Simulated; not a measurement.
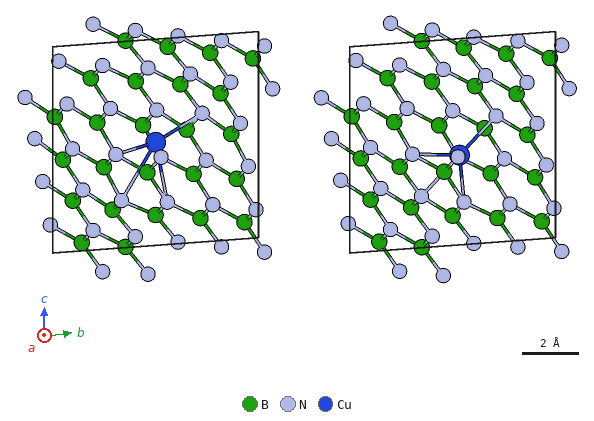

Two geometries of a defect cell of composition CuB24N24 (cell charge +1) (coarse preliminary run), drawn at one scale. One is the start of a relaxation, the other its converged end. A ball-and-stick model of the cell of the calculation (origin shifted), seen along the a axis.

All numbers below come from an electronic-structure code, DFT PBE+D3(BJ), scalar-relativistic, plane waves, PAW. Set-up: plane-wave cutoff 420 eV; k-point mesh 1 × 1 × 1; occupations gaussian; smearing width 0.01 eV; collinear spin; atoms relaxed in a fixed cell; force threshold 0.025 eV/Å; at most 45 steps.

Q: Which of the two is the end point?

A: The right one is the relaxed one. Case: Cu interstitial, charge +1, atoms relaxed at the host's cell. The energy falls by 0.561 eV per cell of the calculation in 7 accepted moves (8 points after the start). Largest force component: 1.9 eV/Å at the start, 0.013 eV/Å at the end. 1 step only repeated the SCF at the same geometry. The atom that moves furthest is the Cu atom (0.55 Å along [0 1 −2]). Largest moves by element: Cu 0.55 Å, N 0.19 Å, B 0.12 Å. The cell doesn't change. Among the contacts that change: Cu–N 2.435 → 2.014 Å, Cu–N 2.211 → 2.470 Å, Cu–N 2.717 → 2.474 Å, B–Cu 2.072 → 2.233 Å. Bond angles that change, for instance: N–Cu–N 146.7° → 125.9°, N–Cu–N 143.6° → 164.0°, B–N–Cu 58.0° → 77.9°. The program noted that the starting moments weren't kept. Cost: 49 s on 4 threads of Arm Neoverse V1, with other jobs on the host, peak memory 0.79 GiB.

Limits of the set-up: the periodic images lie only 7.9 Å apart, so the values are limited by the cell's size; the cell is charged, on a uniform background, and energies carry no finite-size correction.
